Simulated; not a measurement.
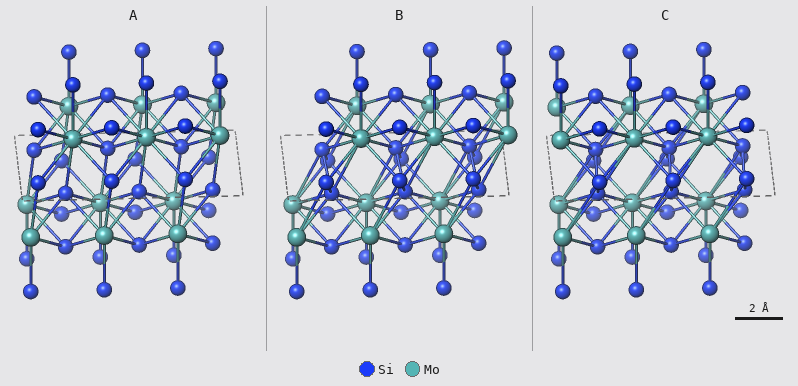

Frames of a one-coordinate scan of crystalline Si$_{2}$Mo (I4/mmm). Style: ball-and-stick. Shown: the layers on both sides of the dashed plane, obliquely from above.

The calculation used DFT PBEsol, scalar-relativistic, plane waves, PAW. Set-up: plane-wave cutoff 420 eV; k-point mesh 15 × 15 × 3; occupations gaussian; smearing width 0.15 eV; no spin polarisation. Energies (free energies at the smearing named) are counted from the relaxed crystal.

> What is being scanned?

The crystal above a cut along the (0 0 1) plane of the conventional cell (between a plane of Si below and one of Si above, 1.33 Å apart) is slid rigidly by fractions of an in-plane lattice vector 3.19 Å long (a generalised stacking fault). In the frames the slip is 0.10 (A), 0.40 (B), 0.50 (C). One cut stands in each cell, which starts 15.6 Å high; nothing is relaxed, and the dashed outline marks the cut. Their energies are 428 mJ/m², 4692 mJ/m², 5306 mJ/m².

Time and hardware: 6 of the runs behind this (PBEsol single point; inputs of 12 atoms) took 22 to 85 s of wall time each (median 53 s), on 2 threads of Intel Xeon at 2.7 GHz. The hosts were shared with other jobs. The program was a development build.
